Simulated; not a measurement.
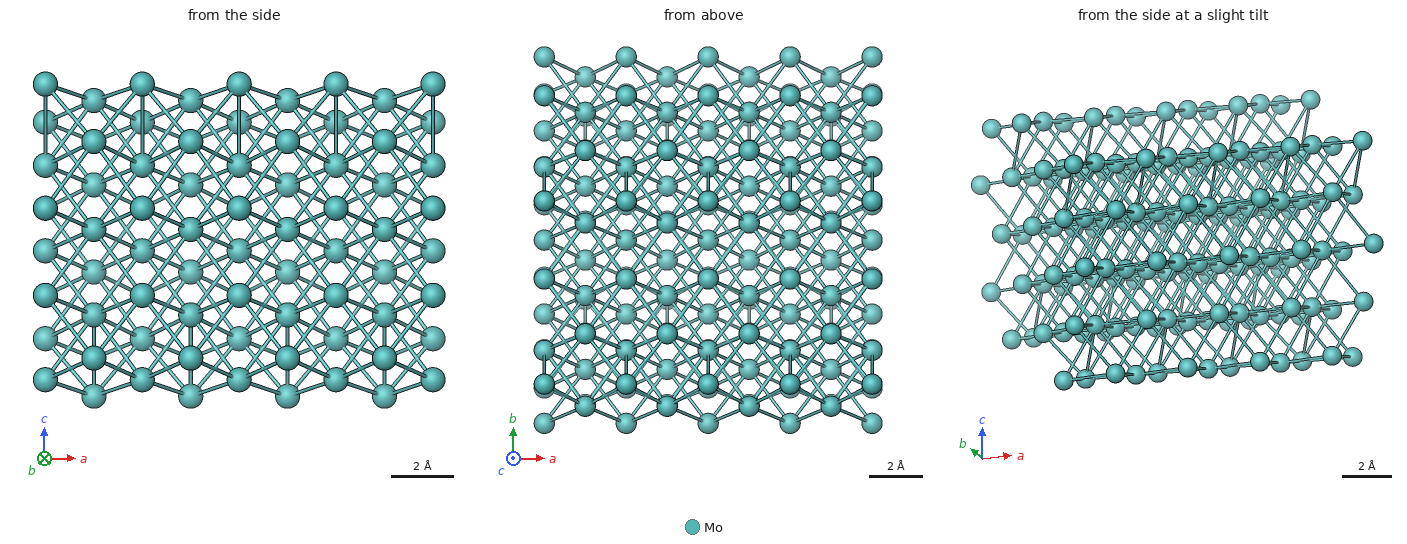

A ball-and-stick picture of a periodic slab, seen from the side, from above and from the side at a slight tilt. The surface normal points up in side views; the vacuum is left out. 4×2 cells are drawn in the plane, with atoms at the edges repeated.

The cell holds 16 Mo. The slab was cut from bulk Mo (Im-3m).

Question: What is the slab's thickness, atom centre to atom centre?

Answer: About 10 Å from the lowest to the highest atom.

Question: Which (hkl) is this?

Answer: (2 1 0).

Level of theory: DFT PBEsol, scalar-relativistic, plane waves, PAW. Settings were wavefunction cutoff 420 eV, the zone sampled with 11×5×1 points, Gaussian smearing of 0.1 eV, no spin polarisation.

Question: Predict the work functions of both surfaces.

Answer: 4.18 eV on both faces.

The model was built from a structure based on an entry of the Crystallography Open Database, from which, or from its relaxed cell, a slab was cut. The atoms were relaxed in a fixed cell with the program, DFT PBEsol, scalar-relativistic, plane waves, PAW.

Time and hardware: the PBEsol relaxation behind this (16 atoms in its input) needed 6.7 min (wall time) on 4 threads of Arm Neoverse V2, with a peak memory of 2.2 GiB. The host was shared, so the time is rough. The program was a development build.
